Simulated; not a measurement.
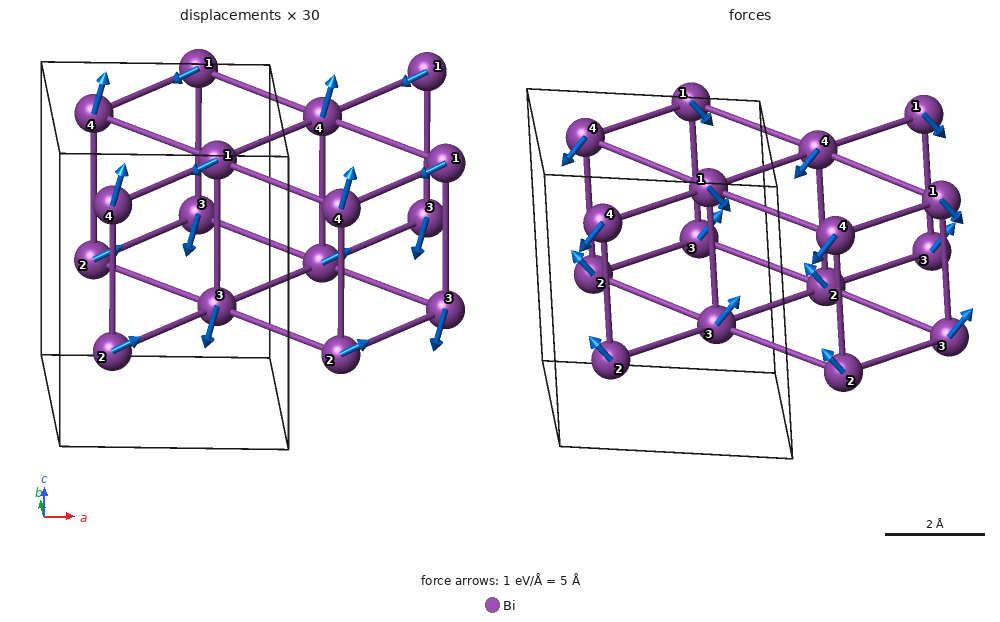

Left: a symmetric starting cell of Bi, with blue arrows for the displacements applied to it (without the part that the change of the cell carries along). Right: the displaced structure with the computed forces. Besides, the cell is strained by +3.7 % along [3 0 −1], −6.4 % along b, −9.2 % along [1 0 2] (volume −11.8 %). A ball-and-stick model of the cell of the calculation, repeated 2 × 2 × 1 with one cell outlined, seen from a free direction.

The calculation used DFT PBEsol, scalar-relativistic, plane waves, PAW. Settings: plane-wave cutoff 420 eV; k-point mesh 10 × 10 × 8; occupations gaussian; smearing width 0.1 eV; no spin polarisation.

How do the forces relate to the distortion?

Atoms are displaced by 0.03 Å relative to the cell: Bi4 0.03 Å along [1 0 3]. No relaxation follows. The starting cell wasn't computed here and needn't be at equilibrium, so the pressure needn't be due to the change alone. The pressure is 6.2 GPa (not all of it need come from the change, since the unchanged cell can be under pressure at this level too). The principal stresses (compression positive) are 11.2 GPa roughly along c, 4.3 GPa along b, 3.3 GPa along a. The largest forces, 0.16 eV/Å, act on Bi3 and Bi4; on Bi3 it points along [1 0 1]. The forces point partly back along the displacements (cosine −0.65). Near-neighbour distances before and after: Bi–Bi 3.257 → 3.017 to 3.209 Å, Bi–Bi 3.243 → 3.161 Å. The space group stays P2_1/m (No. 11).

The PBEsol single point behind this (4 atoms in its input) took 42 s of wall time on one thread (processor not recorded). The program was a development build.
